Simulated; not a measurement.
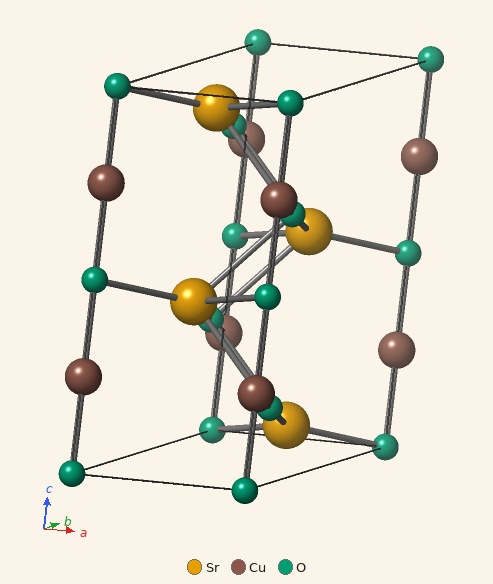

Ball-and-stick drawing of the structure, looking slightly off an axis. The cell (the run's own, in a reduced setting) is outlined; an atom on or near a face, edge or corner is repeated at each equivalent position.

```cif
data_structure
_symmetry_space_group_name_H-M 'P 1'
_symmetry_Int_Tables_number 1
_cell_length_a 3.4985
_cell_length_b 6.8814
_cell_length_c 7.8306
_cell_angle_alpha 73.471
_cell_angle_beta 90.000
_cell_angle_gamma 75.274
_cell_volume 174.26
loop_
_atom_site_label
_atom_site_type_symbol
_atom_site_fract_x
_atom_site_fract_y
_atom_site_fract_z
_atom_site_occupancy
Sr1 Sr 0.35260 0.29553 0.92580 1
Sr2 Sr 0.35262 0.29553 0.42580 1
Sr3 Sr 0.64806 0.70465 0.57351 1
Sr4 Sr 0.64804 0.70465 0.07351 1
Cu1 Cu 0.00034 0.00009 0.74966 1
Cu2 Cu 0.00034 0.00009 0.24966 1
O1 O 0.15565 0.68948 0.82731 1
O2 O 0.15566 0.68948 0.32731 1
O3 O 0.84506 0.31069 0.67201 1
O4 O 0.84505 0.31070 0.17200 1
O5 O 0.00028 0.00008 0.99966 1
O6 O 0.00033 0.00009 0.49966 1
```

Theory: DFT, PAW plane waves, r2SCAN+U. Numerical settings: wavefunction cutoff 500 eV, k-points about 0.33 Å⁻¹ apart, Fermi-Dirac smearing of 0.011 eV, U = 6.64 eV and J = 0.87 eV on Cu d, collinear spins.

> How large are the site moments, and how do they order?

In the lowest state found: antiferromagnetic (within this cell). Site moments: 1 Cu +0.6 μB and 1 Cu −0.6 μB. The net spin moment of the whole cell is 0.0 μB.

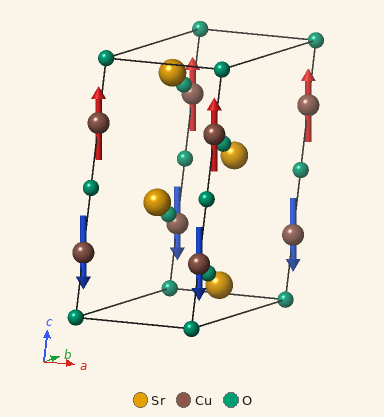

Arrows are the site magnetic moments above 0.25 μB (those induced on non-metal atoms are left out); longer means larger, and red and blue are up and down (without spin-orbit coupling the axis itself is arbitrary).

Its origin is a structure as deposited in the Crystallography Open Database, scaled to 103.5 % of the listed volume. The final geometry of a relaxation with DFT, PAW plane waves, r2SCAN+U is shown.

Timing: the run behind this (12 atoms in its input) needed 33 min (wall time) on 2 threads of Arm Neoverse V1, with a peak memory of 2.2 GiB. The command was `dft run input.yaml --threads 2 --pin off --max-ram 4096MiB --backend cpu --events-out ev --progress --plain --runs-dir out`. The host was shared, so the time is rough. The program was a development build.
